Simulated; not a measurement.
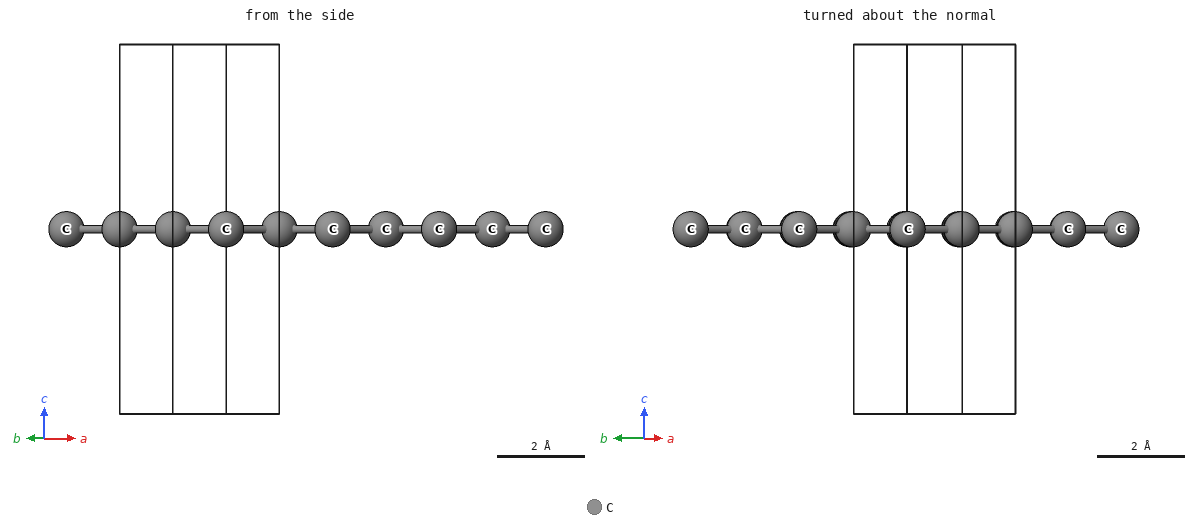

A ball-and-stick picture of a periodic sheet, seen from the side and turned about the normal. The surface normal points up in side views; the box is the simulation cell. 4×3 cells are drawn in the plane, with atoms at the edges repeated.

The cell holds 2 C.

Q: What is the thickness of the slab?

A: About 0.0 Å from the lowest to the highest atom, with about 9 Å of vacuum to the next image.

Q: What bonds hold it together?

A: C bonds to three C in a trigonal planar arrangement at about 1.4 Å. The contacts within bonding distance build C layers parallel to the surface.

Provenance: a structure listed in the Materials Project. The cell was then strained or its atoms displaced on purpose. It went into a calculation with the program.

Cost: the r2SCAN single point behind this (2 atoms in its input) took 63 s of wall time on one thread of Intel Xeon at 2.5 GHz (Skylake/Cascade Lake), with a peak memory of 0.67 GiB. The host was shared, and the program was a development build.
